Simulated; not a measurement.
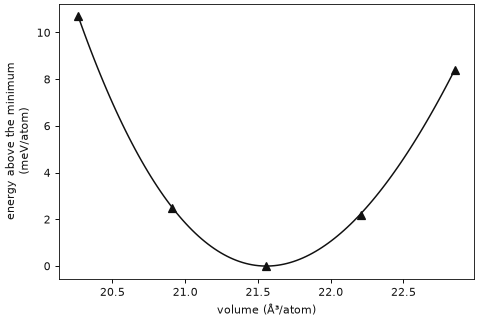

The figure shows the energy above the minimum against volume.

Method: third-order Birch-Murnaghan fit to density functional energies at scaled volumes of the given relaxed cell, shape and atoms relaxed at each volume (as far as symmetry leaves them free); energies count from the fitted minimum; plane waves with PAW datasets, Γ-centred k mesh. Level: r2SCAN, no spin polarisation.

For which of these solids was it computed?
A. BaNaH₃Pd, P6_3/mmc (No. 194)
B. CuPd, Pm-3m (No. 221)
C. TlF, Fm-3m (No. 225)

Answer. C, TlF: energy above the minimum from 0.0 meV/atom to 10.7 meV/atom, V0 21.56 Å³/atom, B0 39 GPa. The others give: CuPd, energy above the minimum from 0.0 meV/atom to 29.2 meV/atom, V0 13.23 Å³/atom, B0 173 GPa; BaNaH₃Pd, energy above the minimum from 0.0 meV/atom to 7.6 meV/atom, V0 16.07 Å³/atom, B0 38.5 GPa.

Cost: 15 of the runs behind this (inputs of 2 to 12 atoms) needed 10 s to 2.3 min of wall time each (median 16 s), on 1 to 2 threads of Arm Neoverse N1 (where recorded). Some hosts were shared, so the times are rough. The program was a development build.
